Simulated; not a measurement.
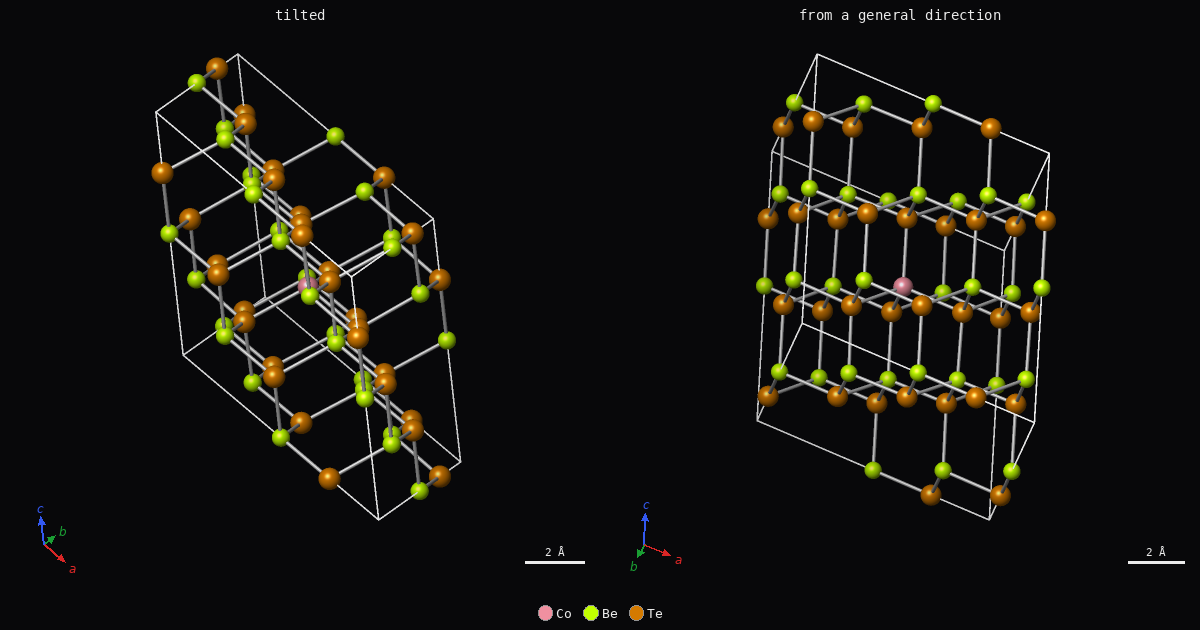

Ball-and-stick model, viewed slightly off an axis and from a general direction. Thin lines show the supercell, with boundary atoms drawn in all their periodic places. The host is BeTe, in a cell of 32 sites, and the cell carries a charge of +1.

Question: Spot the defect.

Answer: Cobalt on a beryllium site (a substitutional impurity). It is bonded to four Te in a tetrahedral arrangement at about 2.5 Å.

Level of theory and settings: DFT PBEsol, scalar-relativistic, plane waves, PAW, an energy cutoff of 420 eV, k-point mesh 2×2×2, Gaussian smearing of 0.01 eV, collinear spins.

Question: Does the defective cell carry a moment?

Answer: Yes, a net moment of 2.0 μB per cell in this solution.

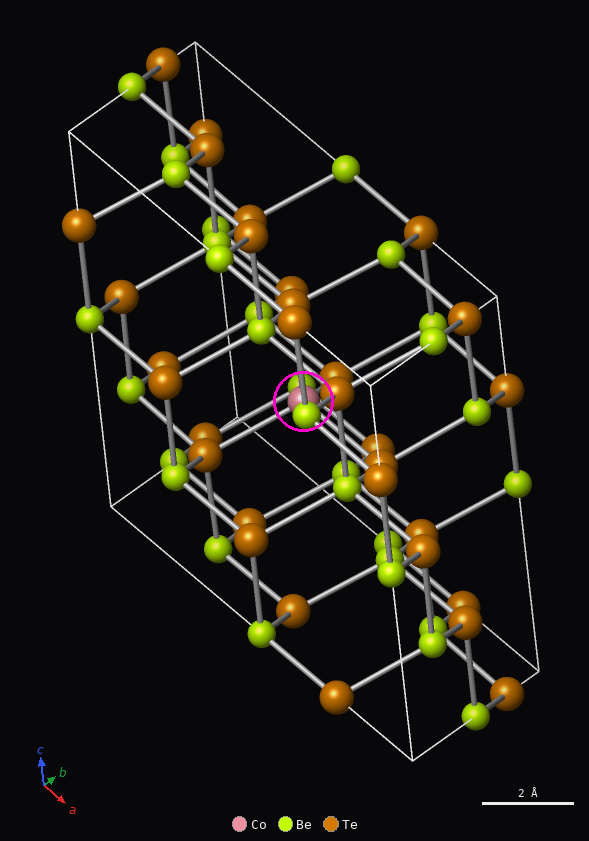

The same cell with a ring at the defect's site.

The atoms were relaxed in the host's cell with DFT PBEsol, scalar-relativistic, plane waves, PAW.

Cost: the PBEsol relaxation behind this (32 atoms in its input) took 2.3 min on 4 threads of Arm Neoverse V1, with a peak memory of 2.7 GiB. The machine was shared, so the time is rough. The program was a development build.
